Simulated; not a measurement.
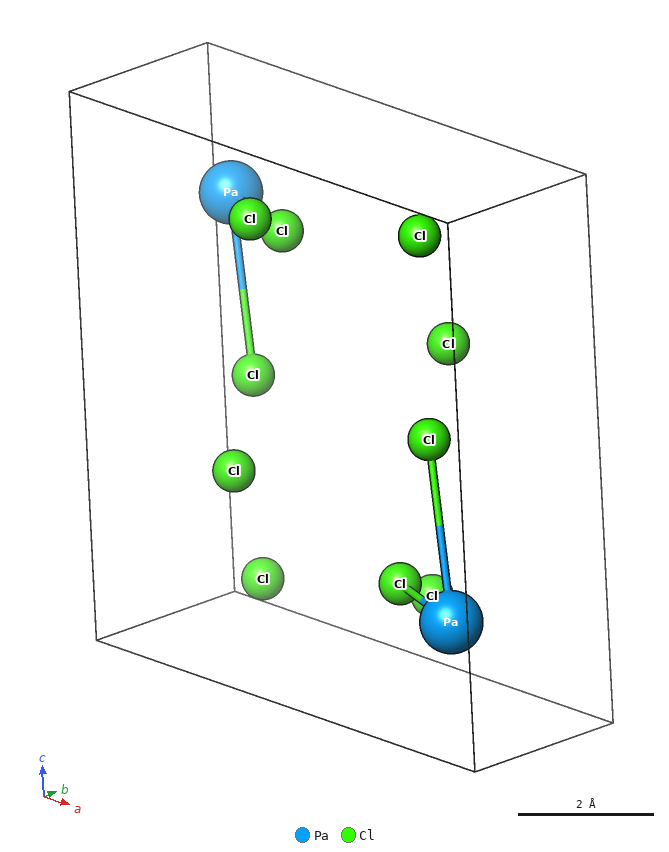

We look at a ball-and-stick model of the crystal slightly off an axis. Thin lines show the conventional unit cell, with boundary atoms drawn in all their periodic places.

Unit-cell dimensions: a = 7.189 Å, b = 7.189 Å, c = 8.457 Å, α = 99.63°, β = 98.72°, γ = 109.82°.

Bonds shown: Cl–Pa up to 3.16 Å (cut-off distances).

Question: What composition does the cell have?

Answer: PaCl₅. The cell holds 2 Pa, 10 Cl, counting shared atoms by their share.

Question: What is the Hermann-Mauguin symbol of the space group?

Answer: P-1 (No. 2).

Question: What is the topology of the bonding, in broad terms?

Answer: The bonds build PaCl5 chains along [001].

The initial geometry was a structure as deposited in the Crystallography Open Database. The cell was then strained or its atoms displaced on purpose. The program was used for an electronic-structure calculation on it.

Run time: the r2SCAN single point behind this (12 atoms in its input) took 26 s on 8 threads (processor not recorded). The program was a development build.
